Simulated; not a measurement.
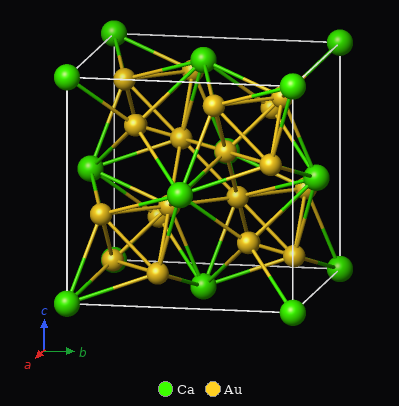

Ball-and-stick representation of a periodic structure, projected slightly off an axis. Thin lines show the conventional unit cell, with boundary atoms drawn in all their periodic places. Cell: a = 7.72 Å, b = 7.72 Å, c = 7.72 Å, α = 90.00°, β = 90.00°, γ = 90.00°.

The cell started as a structure as deposited in the Crystallography Open Database. Earlier steps of the study may have refined or changed the cell and positions. It went into a calculation with the program.

State composition, symmetry and coordination.

This is CaAu$_{5}$. The structure has F-43m (No. 216) symmetry and a face-centred cubic lattice. Atoms per cell: 24 (4 Ca, 20 Au). Each Ca has 16 Au at about 3.2 to 3.3 Å. The bonds build a three-dimensional framework.

Level of theory and settings: unnamed code, DFT PBEsol, scalar-relativistic, plane waves, PAW, plane waves up to 420 eV, k-points about 0.18 Å⁻¹ apart, Gaussian smearing of 0.1 eV, no spin polarisation.

Classify it as metallic or gapped, with the value.

No gap: in this calculation bands cross the Fermi level.

Give the Bader charge of each element.

Ca +1.43 e; Au -0.32 to -0.28 e.

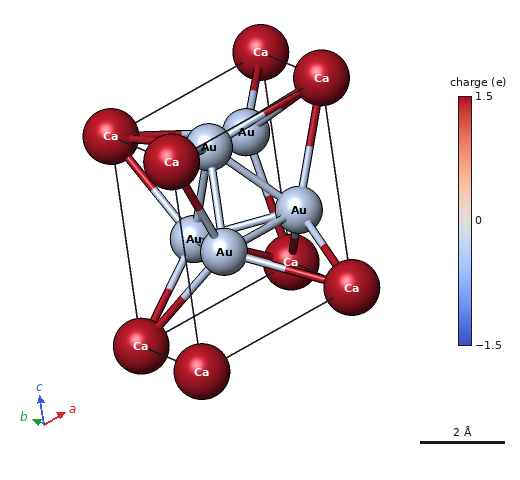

The atoms coloured by those charges. The run's cell of 6 atoms is drawn, so axes and origin can differ from the first picture.

Is the structure relaxed at this level of theory?

Yes. The largest force is 0.01 eV/Å. The pressure is 0.0 GPa, close to zero.

The PBEsol single point behind this (6 atoms in its input) needed 2.8 min of wall time on one thread of Arm Neoverse V1, with a peak memory of 0.62 GiB. Command: `dft run input.yaml --threads 1 --pin off --max-ram 2560MiB --backend cpu --events-out ev --progress --plain --runs-dir out`. The host was shared, so the time is rough. The program was a development build.
